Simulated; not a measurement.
# EuCr2As2: the cost of one run

Program: an electronic-structure code. Level of theory: DFT PBE+U (U_eff = 6 eV on Eu 4f), scalar-relativistic, plane waves, PAW. These are calculated values, not measurements.

### Step 1. The starting structure

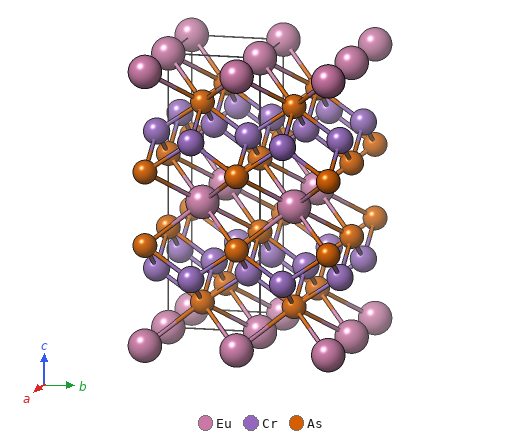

Start, viewed slightly off an axis; europium pink, chromium purple, arsenic orange. 2×2×1 cells are drawn. Atoms on the faces are drawn again on the opposite ones. The cell drawn here is the conventional one.

As a file:

```
CELL_PARAMETERS angstrom
-2.01670 2.01670 5.95823
2.01670 -2.01670 5.95823
2.01670 2.01670 -5.95823
ATOMIC_POSITIONS crystal
Eu 0.00000 0.00000 0.00000
Cr 0.75000 0.25000 0.50000
Cr 0.25000 0.75000 0.50000
As 0.63423 0.63423 0.00000
As 0.36577 0.36577 0.00000
```

Starting moments: Eu 7.00; Cr 2.00 μB.

### Step 2. First run, at the start cell

input.yaml reads:

```yaml
crystal:
  lattice:
    - [-2.016698, 2.016698, 5.958226]
    - [2.016698, -2.016698, 5.958226]
    - [2.016698, 2.016698, -5.958226]
  atoms:
    - { symbol: Eu, position: [0.0, 0.0, 0.0], spin: 7.0 }
    - { symbol: Cr, position: [0.75, 0.25, 0.5], spin: 2.0 }
    - { symbol: Cr, position: [0.25, 0.75, 0.5], spin: 2.0 }
    - { symbol: As, position: [0.634235, 0.634235, 0.0] }
    - { symbol: As, position: [0.365765, 0.365765, 0.0] }
basis:
  ecutwfc: 420
  ecutrho_ratio: 4
kpoints:
  mp_grid: { grid: [5, 5, 5] }
hamiltonian:
  xc: pbe
  hubbard: { sites: [{ species: Eu, l: f, u_eff: 6.0 }] }
scf:
  occupations: { method: gaussian, width: 0.05 }
output:
  forces: true
  stress: true
  eigenvalues: true
  populations: true
  hubbard: { sites: [{ species: Eu, l: f }] }
magnetization:
  spin_polarized: true
```

Command:

```bash
dft run input.yaml --threads 4 --pin off --max-ram 10240MiB --backend cpu --events-out ev --progress --plain --runs-dir out
```

What time and memory should one allow on 4 threads of Arm Neoverse V2, shared host?

About 21 s, with a peak of 0.59 GiB.
